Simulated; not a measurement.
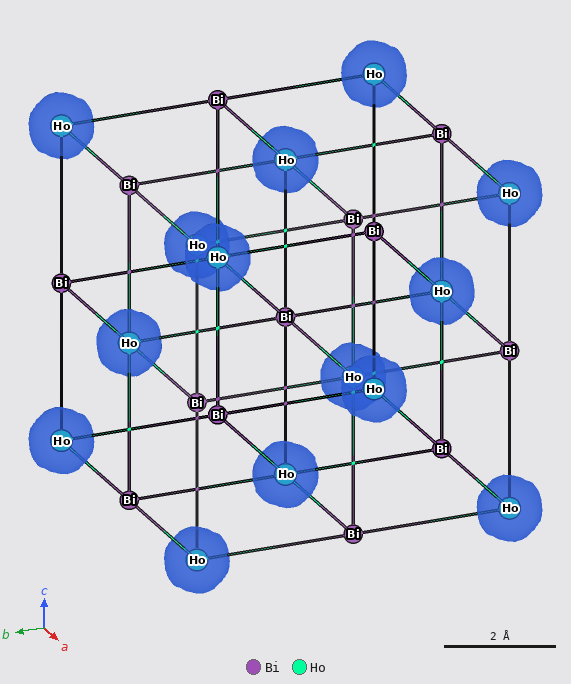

The picture shows: HoBi. Isosurfaces of the spin density at +1 (blue) and −1 e/Å³ (red), seen at an oblique angle. Sticks mark near contacts.

Space group Fm-3m; the SCF solution may not be the lowest one; no Hubbard U on the f states and no spin–orbit coupling; the program warned that a lower state may break the symmetry and an open shell was started evenly filled; spin-polarised.

Theory: Kohn-Sham DFT of a periodic cell, LDA, built-in PAW.

In a PAW calculation such maps are meaningful between the atoms, not at the nuclei.

Where is the spin, and how is it ordered?

The largest spin moments sit on Ho: +3.6 μB (×4) in one cell of 8 atoms: parallel main moments, as the calculation's own cell holds one site of this kind. The cell of the calculation (2 atoms) carries 3.7 μB of net spin moment. Only one sign reaches the isovalue.

Timing: the LDA single point behind this (2 atoms in its input) took 13 s of wall time on 2 threads of Arm Neoverse V1, with a peak memory of 0.35 GiB. The host was shared, and the program was a development build.
